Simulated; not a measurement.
Start from this file.

```
CELL_PARAMETERS angstrom
3.23002 0.00000 0.00000
-1.61501 5.91724 0.00000
0.00000 0.00000 26.91406
ATOMIC_POSITIONS crystal
O 0.29126 0.58244 0.28468
Zn 0.85556 0.71107 0.30772
Zn 0.15451 0.30892 0.32415
O 0.68722 0.37432 0.36122
O 0.99134 0.98251 0.34902
Zn 0.51349 0.02689 0.39273
Zn 0.77241 0.54467 0.42059
O 0.36237 0.72460 0.43585
O 0.61765 0.23525 0.45607
Zn 0.10961 0.21919 0.49368
Zn 0.38610 0.77214 0.50641
O 0.96327 0.92646 0.53200
O 0.23702 0.47407 0.54514
Zn 0.72687 0.45376 0.58304
Zn 0.99825 0.99653 0.60125
O 0.58041 0.16086 0.62326
O 0.85146 0.70323 0.63930
Zn 0.31288 0.62612 0.67234
Zn 0.62380 0.24777 0.69231
O 0.18530 0.37077 0.71532
```

Question: Give a crystallographic description of this input.

Answer: The formula is ZnO. Cell content: 10 Zn, 10 O, that is 10 formula units. Counting atoms within bonding range gives coordination numbers of Zn 3 to 5 (mean 3.8) and O 3 to 4 (mean 3.8).

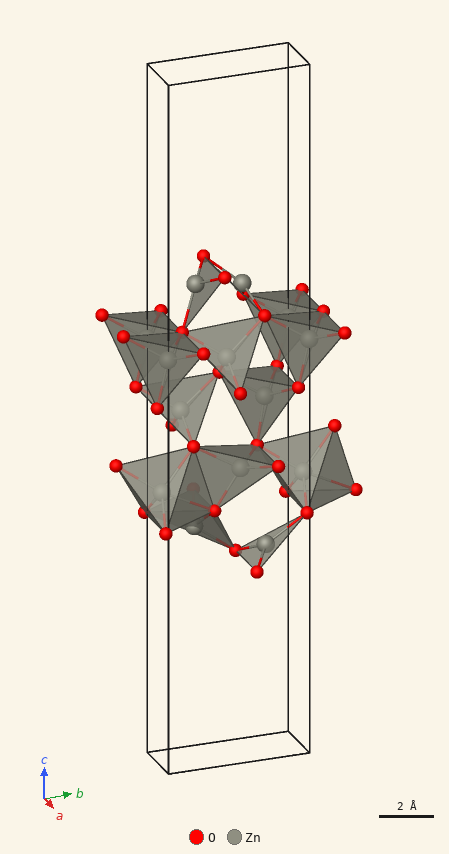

View slightly off an axis, drawn as a polyhedral model. Thin lines show the simulation cell, with boundary atoms drawn in all their periodic places. A few atoms beyond the faces are included. Colours: zinc grey, oxygen red.

The structure comes from a measured structure from the Crystallography Open Database, from which, or from its relaxed cell, a slab was cut. The atoms were relaxed in a fixed cell with DFT PBEsol, scalar-relativistic, plane waves, PAW.

Cost: the PBEsol relaxation behind this (20 atoms in its input) took 15 min (wall time) on 2 threads of AMD EPYC 9R45 (Zen 5), with a peak memory of 1.8 GiB. Command: `dft run input.yaml --threads 2 --pin off --max-ram 5120MiB --backend cpu --events-out ev --progress --plain --runs-dir out`. The host was shared, so the time is rough. The program was a development build.
